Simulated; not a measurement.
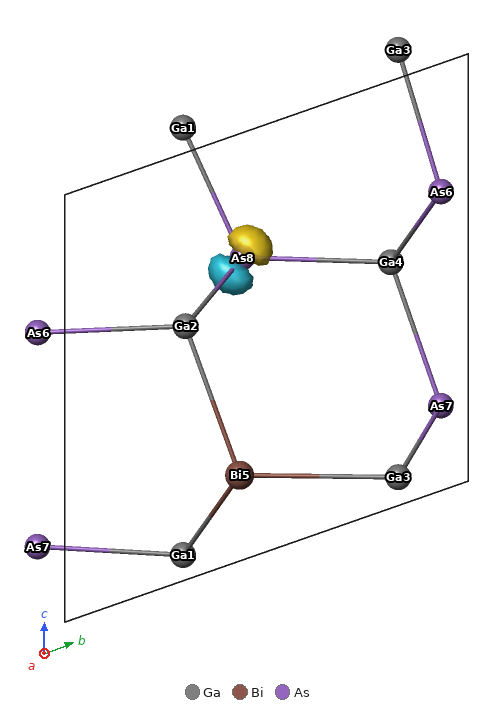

Ga4BiAs3: one atom of the 8-atom cell (and its periodic copies) was moved a little. Density after less density before, yellow at +2 and cyan at −2 e/Å³, seen along the a axis; cell a = 4.19 Å, b = 7.26 Å, c = 7.26 Å, α = 70.74°, β = 90.00°, γ = 90.00°. The lobes lie largely inside the PAW sphere, where the density is a smoothed one.

Space group Amm2; the calculation finds a residual pressure of about −3 GPa at this fixed cell. No gap opens at this level; semilocal functionals can close small gaps. The cell comes from a database of computed structures, not from a measurement.

Level of theory: DFT PBEsol, scalar-relativistic, plane waves, PAW.

Find the displaced atom and its direction.

As8 moved towards the yellow lobe, up and to the right in the picture. In the run the shift was 0.10 Å along [0 1 1] in the axes of the cell drawn.

How much does the computed force on the atom change?

The force on it changes by 0.81 eV/Å along the move, against it: a stiffness of about 8.1 eV/Å² for this sublattice shift.

Of two timed runs behind this (inputs of 8 atoms), the shorter took 3.1 min of wall time and the longer 3.6 min, on 2 threads of Arm Neoverse N1. Launch command: `dft run input.yaml --threads 2 --pin off --max-ram 4096MiB --backend cpu --events-out ev --progress --plain --runs-dir out`. The hosts were shared, and the program was a development build.
